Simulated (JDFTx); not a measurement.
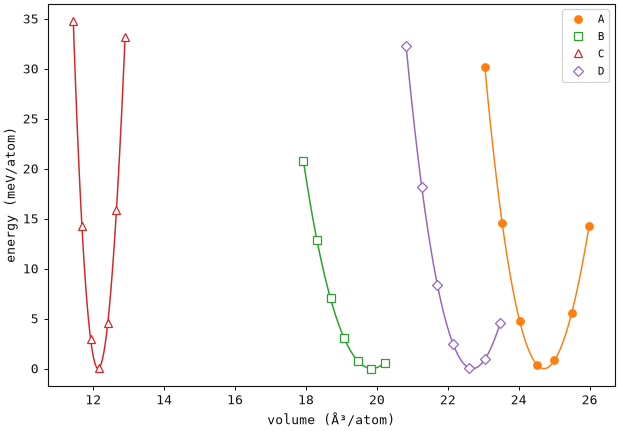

The picture above shows the energy against volume, with one curve for each compound, for GeSe, KF, YAs and ZrN (all in space group Fm-3m (No. 225)). The labels are replaced by letters.

Computed with JDFTx 1.7.0 (patched build): plane-wave DFT, no spin polarisation; energies at scaled volumes of the given cell, shape and fractions fixed, counted from the fit's minimum, third-order Birch-Murnaghan fit. Level: PBE.

| setting | value |
| --- | --- |
| occupations | Fermi–Dirac |
| smearing width | 0.05 eV |
| potentials | PseudoDojo SR PBE 0.5 standard |

Which letter stands for which compound?

A: YAs; B: KF; C: ZrN; D: GeSe.

Note: empty levels loose (KF, GeSe); forces may be off by hundredths of eV/Å (KF, ZrN, GeSe).
